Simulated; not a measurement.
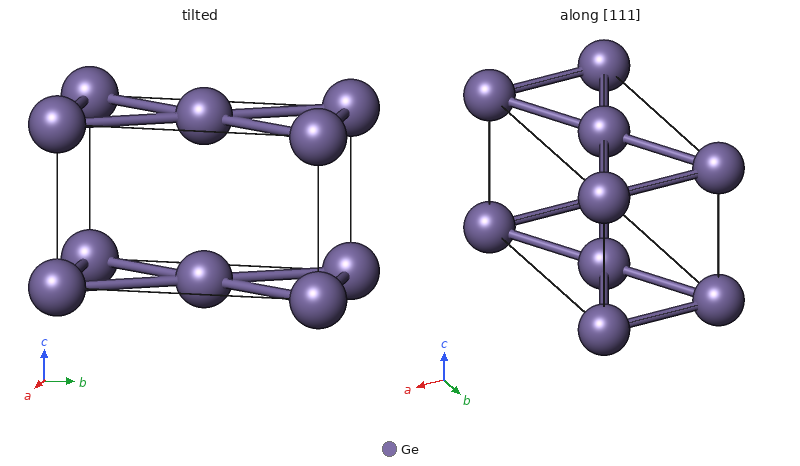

The figure gives a ball-and-stick picture of the atoms, viewed slightly off an axis and along [111]. The conventional unit cell is outlined; an atom on or near a face, edge or corner is repeated at each equivalent position. Cell: a = 2.630 Å, b = 4.894 Å, c = 3.047 Å, α = 90.00°, β = 90.00°, γ = 90.00°.

The element is germanium. The symmetry is that of Cmmm (No. 65), on a base-centred orthorhombic lattice. The cell holds two atoms. Ge is coordinated by six Ge at about 2.6 to 2.8 Å. The contacts within bonding distance build Ge layers parallel to (001).

The model was built from a structure listed in the Materials Project. The cell was then strained or its atoms displaced on purpose. It was the input of a calculation with the program.

A run of the r2SCAN single point behind this took 34 s on one thread of Intel Xeon Platinum 8259CL (Skylake/Cascade Lake), with a peak memory of 0.77 GiB. The host was shared with other jobs. The program was a development build.
